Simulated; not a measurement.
The calculation's input:

```
crystal:
  lattice:
    - [4.1998880817, 0.0, 0.0]
    - [0.0, 4.1998880817, 0.0]
    - [0.0, 0.0, 4.1998880817]
  atoms:
    - { symbol: "Y", position: [0.0, 0.0, 0.0] }
    - { symbol: B, position: [0.5, 0.5, 0.5] }
    - { symbol: Rh, position: [0.0, 0.5, 0.5] }
    - { symbol: Rh, position: [0.5, 0.0, 0.5] }
    - { symbol: Rh, position: [0.5, 0.5, 0.0] }
basis:
  ecutwfc: 420
kpoints:
  mp_grid: { grid: [10, 10, 10] }
hamiltonian:
  xc: pbe
scf:
  occupations: { method: gaussian, width: 0.1 }
output:
  forces: true
  stress: true
  eigenvalues: true
  write_density: true
  write_potential: true
  elf: true
  volumetric_format: npy
relax:
  adjacent_minimum: "off"
  f_tol: 0.01
  max_steps: 80
  cell: { stress_tol: 0.05 }
```

Run with:

```sh
dft run input.yaml --threads 1 --pin off --max-ram 2560MiB --backend cpu --events-out ev --progress --plain --runs-dir out
```

Below, planes, directions and counts refer to the conventional cell (a = 4.20 Å, b = 4.20 Å, c = 4.20 Å, α = 90.00°, β = 90.00°, γ = 90.00°).

Space group Pm-3m; started from the database_221 prototype, which need not be the ambient phase; computed without spin polarisation.

Computed with DFT PBE, scalar-relativistic, plane waves, PAW.

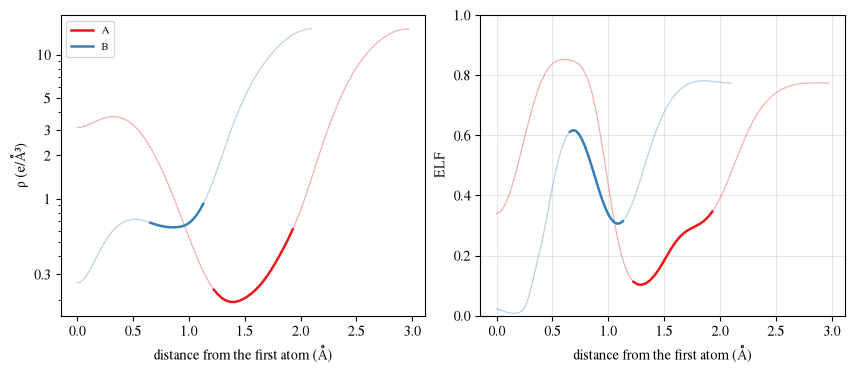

YBRh3. Valence charge density (pseudo) and ELF along straight lines between neighbouring atoms. Thin, pale parts lie inside the atomic spheres.

The density is the valence pseudo-density of a PAW calculation; it isn't the true density close to the nuclei.

Question: Which curve belongs to which contact (B–Rh and Y–Rh)? The first atom named is at distance zero.

Answer: Curve A: Y–Rh (2.97 Å): the density is about 0.2 e/Å³ at the midpoint; the ELF is about 0.15 at the midpoint; no localised pair shows between them. Curve B: B–Rh (2.10 Å): ρ is about 0.74 e/Å³ halfway, with its minimum of 0.63 e/Å³ about 0.9 Å from B; the ELF peaks at about 0.60 in the valence shell of B, 0.7 Å from its nucleus, and drops to about 0.30 between the two atoms.

Run time: the PBE cell relaxation behind this (5 atoms in its input) took 22 s of wall time on one thread of Arm Neoverse V1, with a peak memory of 0.43 GiB. The host was shared with other jobs. The program was a development build.
